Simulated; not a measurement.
# TaRu: what the electrons do

Space group P4/mmm; the calculation finds a residual pressure of about −11 GPa at this fixed cell.

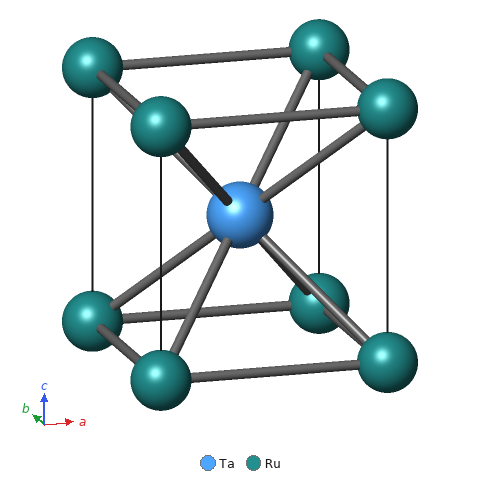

The conventional cell.

The calculation's input:

```
crystal:
  lattice:
    - [3.053, 0.0, 0.0]
    - [0.0, 3.053, 0.0]
    - [0.0, 0.0, 3.389]
  atoms:
    - { symbol: Ta, position: [0.5, 0.5, 0.5] }
    - { symbol: Ru, position: [0.0, 0.0, 0.0] }
basis:
  ecutwfc: 420
  fft_grid_basis: typed
kpoints:
  mp_grid: { grid: [12, 12, 10] }
hamiltonian:
  xc: lda
  pseudopotentials: { kind: paw }
scf:
  occupations: { method: gaussian, width: 0.05 }
output:
  forces: true
  stress: true
  eigenvalues: true
  bader: true
  write_density: true
  volumetric_format: npy
  elf: true
```

Run with:

```sh
dft run input.yaml --threads 1 --pin off --max-ram 2560MiB --backend cpu --events-out ev --progress --plain --runs-dir out
```

The picture shows the conventional cell (a = 3.05 Å, b = 3.05 Å, c = 3.39 Å, α = 90.00°, β = 90.00°, γ = 90.00°).

Theory: DFT LDA, scalar-relativistic, plane waves, PAW.

Core electrons are frozen (PAW), so the maps are meaningful between the atoms, not at the nuclei.

## 1. Bonding charge

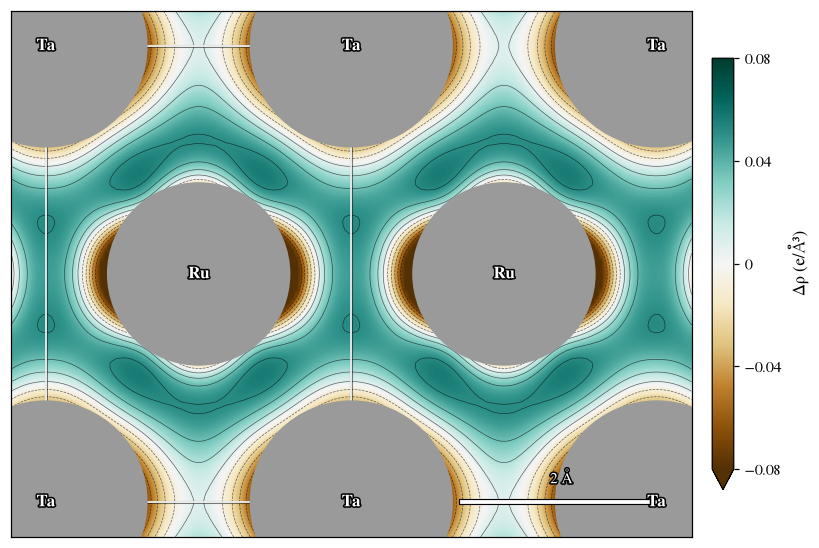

*Deformation density (self-consistent density less superposed neutral spherical atoms): a map on the (011) plane of the conventional cell, with grey discs over the atomic cores. Cores are masked to 1.0 Å (Ta) and 0.9 Å (Ru).*

Question: Where does charge go when the atoms form this crystal?

Answer: Ru–Ta (2.74 Å): Δρ is +0.05 e/Å³ at the midpoint. Ta–Ta (3.05 Å): Δρ is +0.008 e/Å³ at the midpoint. Ru–Ru (3.05 Å): Δρ is +0.05 e/Å³ at the midpoint. Over the whole cell, outside the masked cores, the largest gain, 0.06 e/Å³, lies 1.2 Å from a ruthenium nucleus and 1.5 Å from a tantalum one, and the largest loss lies at the edge of the masked core of Ru. In all about 0.33 e an atom is rearranged against the free atoms. Bader charges: Ta +1.04 and Ru −1.04 e. Among metals such charges hang on how the charge between the atoms is shared out.

## 2. One group of states

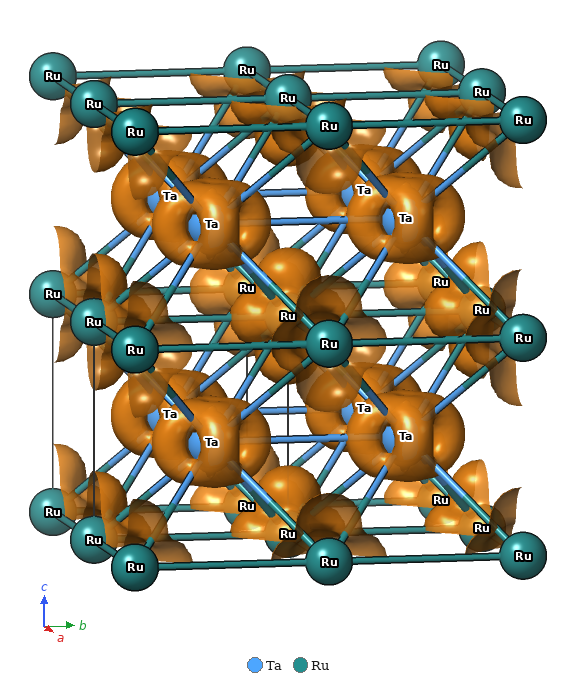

Density of the Kohn–Sham states from −0.25 to +0.25 eV about the Fermi level (the states at the Fermi level), scaled to one electron a cell: orange surface at 0.06 1/Å³, in the conventional cell, repeated, seen slightly off an axis.

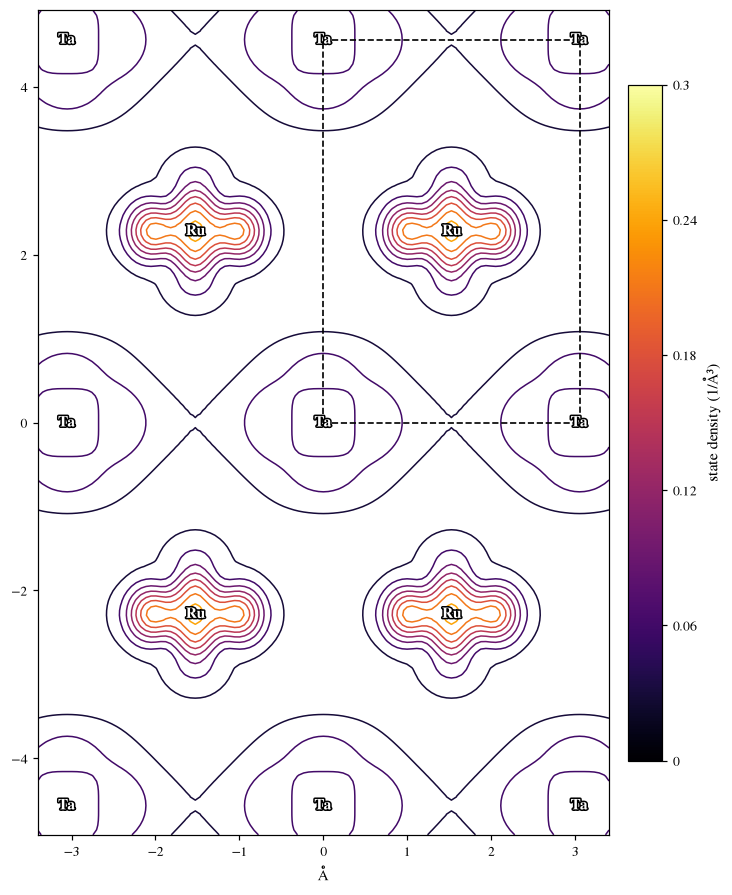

The same field as a map on the (011̄) plane of the conventional cell.

Question: Describe these states.

Answer: Projected on a minimal set of atomic orbitals (Löwdin), they are Ta 5d (55 %) and Ru 4d (40 %).
In space (atomic cells sized by Bader volumes) the density divides as Ru about 55 % and Ta about 45 %.

## 3. Change of volume

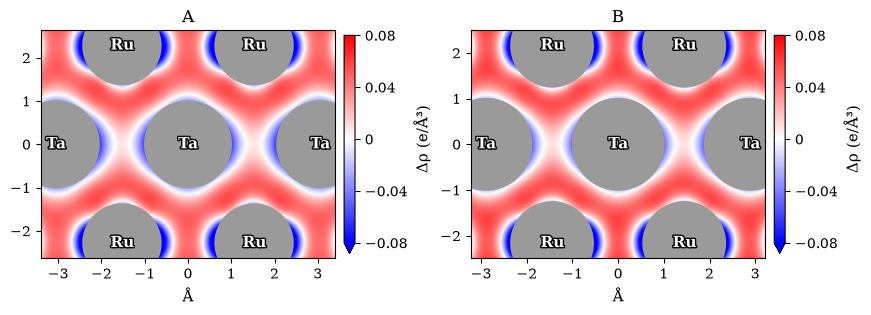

TaRu: deformation density on the (101) plane of the conventional cell at two volumes, with the same fractional coordinates and one colour scale. Grey discs cover the cores.

Question: How do the two volumes compare, and how does the bonding charge respond?

Answer: A is the larger cell: B has 85 % of the volume of A.
- From A to B, Ru–Ta goes from 2.74 to 2.60 Å, and Δρ at its midpoint stays at +0.05 e/Å³.
- From A to B, Ru–Ru goes from 3.05 to 2.89 Å, and Δρ at its midpoint from +0.046 to +0.052 e/Å³.
- The pressure is −11 GPa in A and 46 GPa in B.
- The rearranged charge is 0.33 e an atom in A and 0.30 e in B.

## 4. Putting it together

The two pressures give a mean stiffness −ΔP/Δln V of about 345 GPa over this range, with the atoms held at their fractional positions.

Run times: 3 timed runs behind this (inputs of 2 atoms) needed 5.8 to 25 s of wall time each, on one thread of Arm Neoverse V1. The hosts were shared, and the program was a development build.
